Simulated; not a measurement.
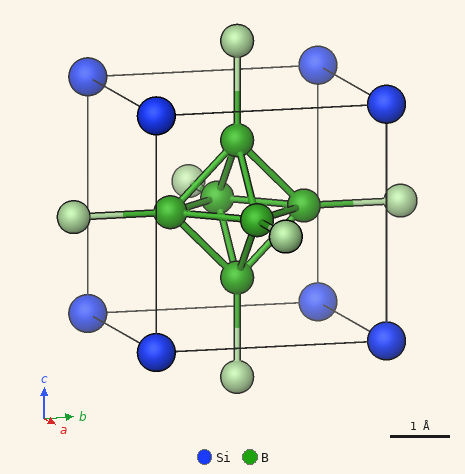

SiB₆, CaB₆ type, space group Pm-3m (No. 221), a = 4.130 Å, b = 4.130 Å, c = 4.130 Å, α = 90.00°, β = 90.00°, γ = 90.00°. Ball-and-stick representation of a periodic structure, projected slightly off an axis. One conventional unit cell is framed, with atoms on its boundary repeated. Bonded atoms from the next cells complete the picture, in fainter colours. This one geometry was run with six functionals. The cell is a structure as deposited in the Crystallography Open Database.

Alike in all runs: unnamed code; potentials built-in PAW; cutoff 420 eV; k mesh 7 × 7 × 7 on the run's cell of 7 atoms; occupations fermi-dirac, width 0.05 eV; no spin polarisation; no spin-orbit coupling.

| level | pressure (GPa) | gap (eV) |
| --- | --- | --- |
| revPBE | ? | ? |
| PBEsol | 1.7 | 0.48 |
| RPBE | 6.8 | 0.50 |
| LDA | -1.9 | 0.52 |
| BLYP | 7.3 | 0.51 |
| PBE | 4.0 | 0.50 |

### Fill in the row of revPBE.

Pressure 6.2 GPa; gap 0.49 eV. That is between PBE and RPBE in pressure.

### Order the levels by the equilibrium volume that these pressures point to, smallest first.

LDA (-1.9 GPa), PBEsol (1.7 GPa), PBE (4.0 GPa), revPBE (6.2 GPa), RPBE (6.8 GPa), BLYP (7.3 GPa). A higher pressure at one volume points to a larger equilibrium volume, as long as the bulk moduli are alike; rows a few tenths of a GPa apart can't be told apart.

Gaps are the least found on the k-mesh, which misses some points of high symmetry; where the band edges lie there, the true gap is smaller, at times by an eV.

Caveat: semilocal functionals give gaps below the measured ones.

Cost: 6 timed runs behind this (inputs of 7 atoms) needed 2.4 to 2.9 s of wall time each (median 2.6 s), on 4 threads of Arm Neoverse V1. Launch command: `dft run input.yaml --threads 4 --pin off --max-ram 11264MiB --backend cpu --events-out ev --progress --plain --runs-dir out`. The hosts were shared, so the times are rough. The program was a development build.
